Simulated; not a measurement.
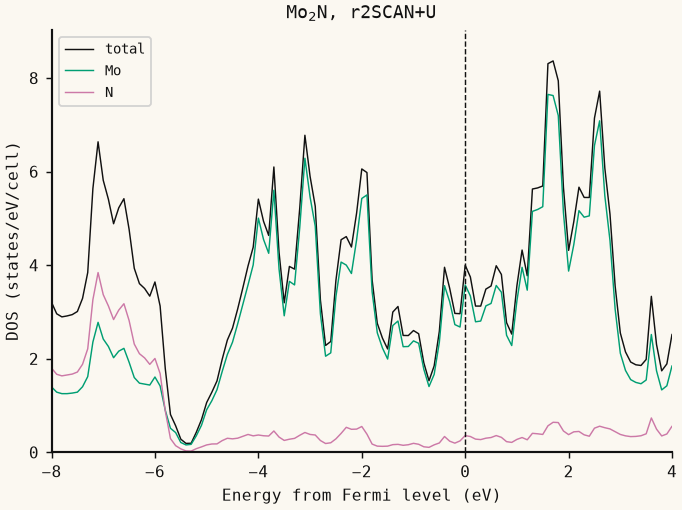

Density of states of Mo2N, space group I4_1/amd, 6 atoms in the primitive cell (a = 4.200 Å, c = 8.000 Å (tetragonal axes)). Computed with an electronic-structure code: r2SCAN, Mo d U = 5 eV, built-in PAW, no spin polarisation, no spin-orbit coupling, 9×9×9 k mesh in the self-consistent step, 500 eV cutoff, Fermi-Dirac smearing of 0.05 eV. Energies are counted from the Fermi level. The partial curves are projected on Löwdin-orthogonalised atomic shells.

It is a metal. The density of states at the Fermi level is about 3.4 per eV and cell (mean within 0.25 eV), or 0.56 per atom. By projected weight, the states within 0.3 eV of the Fermi level are Mo almost alone.

The density of states comes from the program's own step for it, whose mesh and broadening can differ from those of the self-consistent step. The PAW data sets were made with another functional. The cell is at 10 GPa in this functional.

Time and hardware: the run behind this (6 atoms in its input) took 58 s of wall time on 2 threads of Arm Neoverse V1, with a peak memory of 1.3 GiB. The host was shared, so the time is rough. The program was a development build.
